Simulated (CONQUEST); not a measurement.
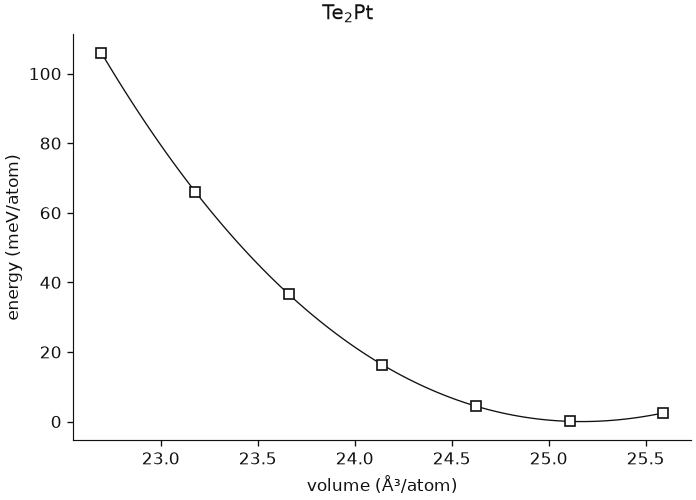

Plotted: energy against volume for Te₂Pt, space group P-3m1 (No. 164).

Structure:
```xyz
6
Lattice="4.0100 0.0000 0.0000 0.0000 5.2010 0.0000 0.0000 0.0000 6.9455" Properties=species:S:1:pos:R:3 pbc="T T T"
Pt    0.0000    0.0000    0.0000
Pt    2.0050    0.0000    3.4728
Te    0.0000    3.9007    2.3152
Te    2.0050    3.9007    5.7879
Te    0.0000    1.3002    4.6303
Te    2.0050    1.3002    1.1576
```

Method: DFT in numerical atomic orbitals with pseudopotentials, no spin polarisation; energies at scaled volumes of the given cell, shape and fractions fixed, counted from the fit's minimum, third-order Birch-Murnaghan fit (CONQUEST 1.3). Level: LDA.

```csv
setting,value
k mesh,7×5×4
occupations,Fermi–Dirac
smearing width,0.05 eV
potentials,PseudoDojo NC LDA
program settings,"basis DZP, grid points 40,60,72"
```

From this curve and the settings, what does the calculation give for the pressure at the same points?

The pressure falls from 15.15 GPa at volume 22.69 Å³/atom to −1.76 GPa at 25.59 Å³/atom, and changes sign near 25.17 Å³/atom.

```csv
volume (Å³/atom),pressure (GPa)
22.69,15.15
23.18,11.39
23.66,8.15
24.14,5.35
24.63,2.51
25.11,0.27
25.59,-1.76
```

Note: spin-orbit coupling left out, heavy elements; the atomic fractions, and in a volume scan the shape, are frozen while scaling, which makes layered, chain and framework solids too stiff.

Timing: the LDA equation of state behind this took 8.7 min of wall time on one thread of Intel Xeon 6975P-C (Granite Rapids). The host was shared, so the time is rough.
